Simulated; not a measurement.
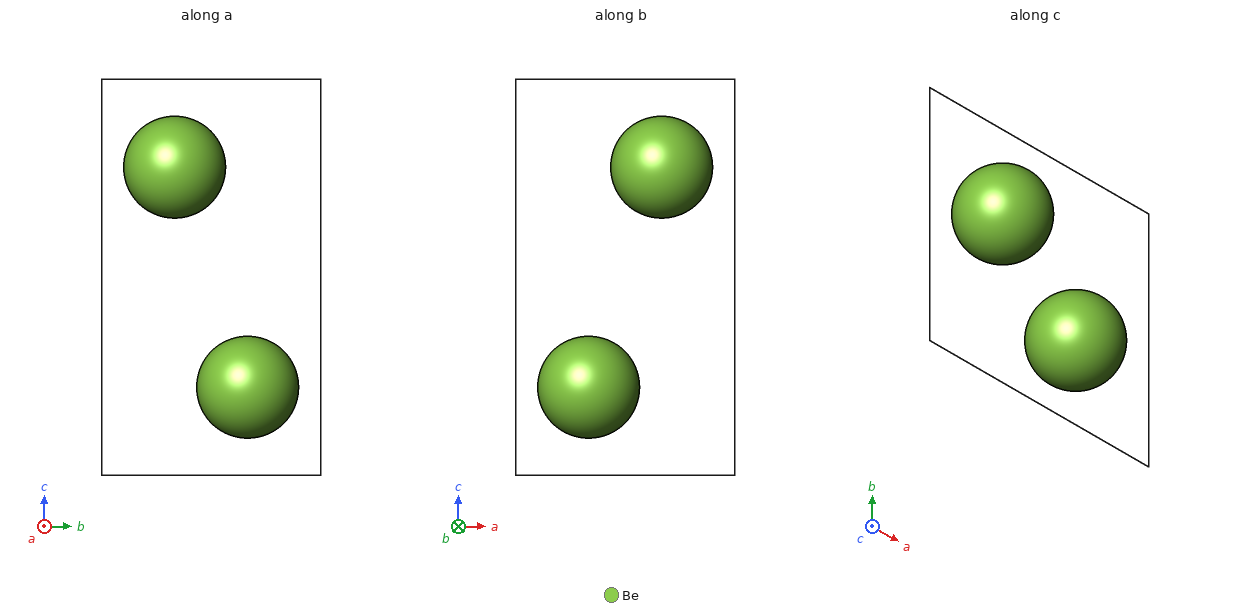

An orthographic ball-and-stick view of the structure, along the a axis, along the b axis and along the c axis. The box is the conventional unit cell; atoms on or close to its faces, edges and corners are drawn wherever they repeat.

The lattice constants are a = 2.300 Å, b = 2.300 Å, c = 3.601 Å, α = 90.00°, β = 90.00°, γ = 120.00°.

Q: How many atoms make up the cell?

A: 2 (beryllium), counting shared atoms by their share.

Q: Which of the 230 space groups is it?

A: P-3m1 (No. 164), with Be on 2d.

Source of the structure: a measured structure from the Crystallography Open Database. The cell was then strained or its atoms displaced on purpose. The program was used for an electronic-structure calculation on it.

At this level of theory the run's own cell isn't at rest (force components up to 1.5 eV/Å), so its distances can differ from those at equilibrium, the more so the softer the solid.

Time and hardware: the run behind this (2 atoms in its input) needed 7.7 s of wall time on one thread of AMD EPYC 7R43 (Zen 3), with a peak memory of 0.34 GiB. The host was shared with other jobs. The program was a development build.
